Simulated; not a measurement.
A series of calculations on ScF3

**1. One mode**

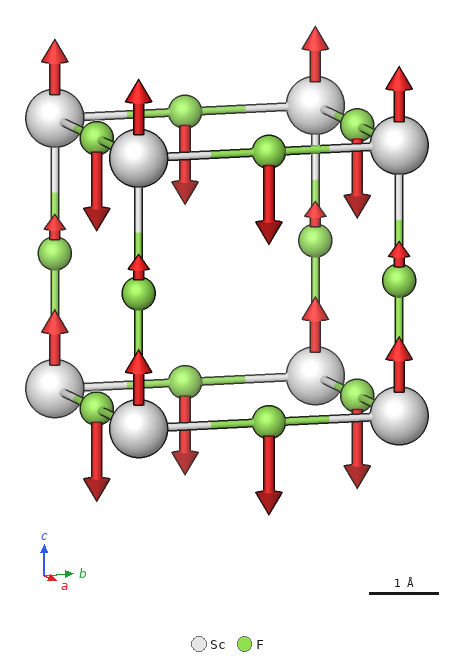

One vibrational mode of a crystal of ScF3 at the zone centre. The red arrows give the relative displacements of the atoms. A ball-and-stick model of the cell of the calculation, seen slightly off an axis.

All numbers below come from an electronic-structure code, DFT LDA, scalar-relativistic, plane waves, PAW. (plane-wave cutoff 420 eV; k-point mesh 6 × 6 × 6; occupations fixed; no spin polarisation)

Frequencies are those without the non-analytic (LO–TO) term.

What mode is this, and where does it lie in the spectrum?

Answer. This is the T₁u mode (triply degenerate; one member of the set is drawn) at 187 cm⁻¹, optical level 2 of 3, counted from below, infrared-active by symmetry. All motion is along c; it mainly bends the F–Sc bonds; the kinetic energy is shared as F 64 %, Sc 36 %. Its infrared intensity is 11 (D/Å)²/amu for the set.

**2. One mode**

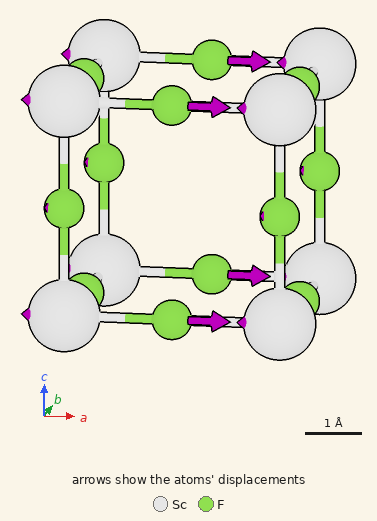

One vibrational mode of a crystal of ScF$_{3}$ at 0.98 times its rest volume at the zone centre. The purple arrows are the displacements of the atoms (eigenvector over the root of the mass), of arbitrary overall length and sign. The picture is a ball-and-stick view of the cell of the calculation, seen from a free direction.

Computed with DFT LDA, scalar-relativistic, plane waves, PAW. (plane-wave cutoff 420 eV; k-point mesh 6 × 6 × 6; occupations fixed; no spin polarisation)

Frequencies are those without the non-analytic (LO–TO) term.

> Give the symmetry, activity and frequency of this mode.

This is the T₁u mode (triply degenerate; one member of the set is drawn) at 519 cm⁻¹, the highest optical level, infrared-active by symmetry. All motion is along a; of the bonds it mainly stretches F–Sc, some lengthening while others shorten; the kinetic energy is shared as F 79 %, Sc 21 %. Its infrared intensity is 43 (D/Å)²/amu for the set.

**3. Softest mode**

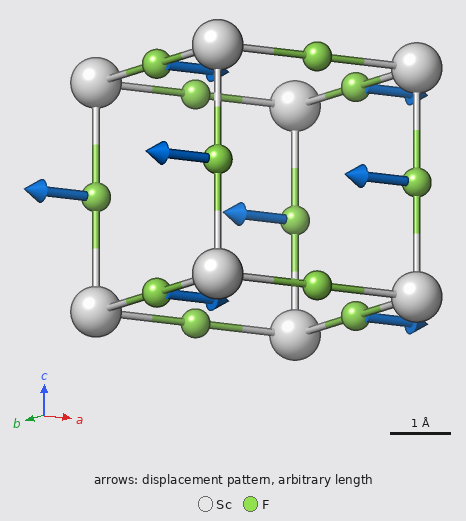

The lowest optical mode of a crystal of ScF$_{3}$ relaxed at 8 GPa, space group Pm-3m (No. 221), at the zone centre. Displacements are drawn as blue arrows; their common scale and sign are arbitrary. A ball-and-stick model of the cell of the calculation, seen from a free direction.

Method: DFT LDA, scalar-relativistic, plane waves, PAW.

Input
```yaml
crystal:
  lattice:
    - [3.8878638167, 0.0, 0.0]
    - [0.0, 3.8878638167, 0.0]
    - [0.0, 0.0, 3.8878638167]
  atoms:
    - { symbol: Sc, position: [0.0, 0.0, 0.0] }
    - { symbol: F, position: [0.5, 0.0, 0.0] }
    - { symbol: F, position: [0.0, 0.5, 0.0] }
    - { symbol: F, position: [0.0, 0.0, 0.5] }
basis:
  ecutwfc: 420
kpoints:
  mp_grid: { grid: [6, 6, 6] }
hamiltonian:
  xc: lda
scf:
  occupations: { method: fixed }
output:
  eigenvalues: true
phonons:
  method: dfpt
  dielectric: true
  rigid_motions: translations
  eigenvectors: true
```

Run as
```bash
dft run input.yaml --threads 1 --pin off --max-ram 3072MiB --backend cpu --events-out ev --progress --plain --runs-dir out
```

Frequencies are those without the non-analytic (LO–TO) term.

Question: Is the structure stable against all modes at this point?

Answer: Yes: this softest mode has a real frequency, and so have all others here. That speaks for this wave vector alone: the rest of the zone isn't judged here. This is the T₂u mode (triply degenerate; one member of the set is drawn) at 83 cm⁻¹, the lowest optical level, silent by symmetry (neither infrared- nor Raman-active). The Sc atoms stay at rest; atoms of one kind move against one another, with no net shift of their sublattice; the F–Sc bond lengths don't change to first order, so for these it is a bending, tilting or sliding motion.

**4. Softest mode**

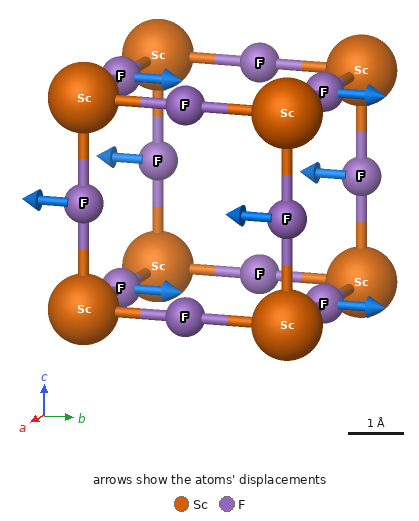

The lowest optical mode of a crystal of ScF$_{3}$ at 1.02 times its rest volume, space group Pm-3m (No. 221), at the zone centre. Displacements are drawn as blue arrows; their common scale and sign are arbitrary. A ball-and-stick model of the cell of the calculation, seen slightly off an axis.

All numbers below come from an electronic-structure code, DFT LDA, scalar-relativistic, plane waves, PAW. (plane-wave cutoff 420 eV; k-point mesh 6 × 6 × 6; occupations fixed; no spin polarisation)

Frequencies are those without the non-analytic (LO–TO) term.

Is this crystal at a minimum with respect to the drawn distortion?

Answer. Yes: this softest mode has a real frequency, and so have all others here. That speaks for this wave vector alone: the rest of the zone isn't judged here. This is the T₂u mode (triply degenerate; one member of the set is drawn) at 133 cm⁻¹, the lowest optical level, silent by symmetry (neither infrared- nor Raman-active). The Sc atoms stay at rest; atoms of one kind move against one another, with no net shift of their sublattice; the F–Sc bond lengths don't change to first order, so for these it is a bending, tilting or sliding motion.

Time and hardware: 4 timed runs behind this (LDA phonon) needed 51 to 59 s of wall time each, on one thread of Arm Neoverse V1. The hosts were shared, and the program was a development build.
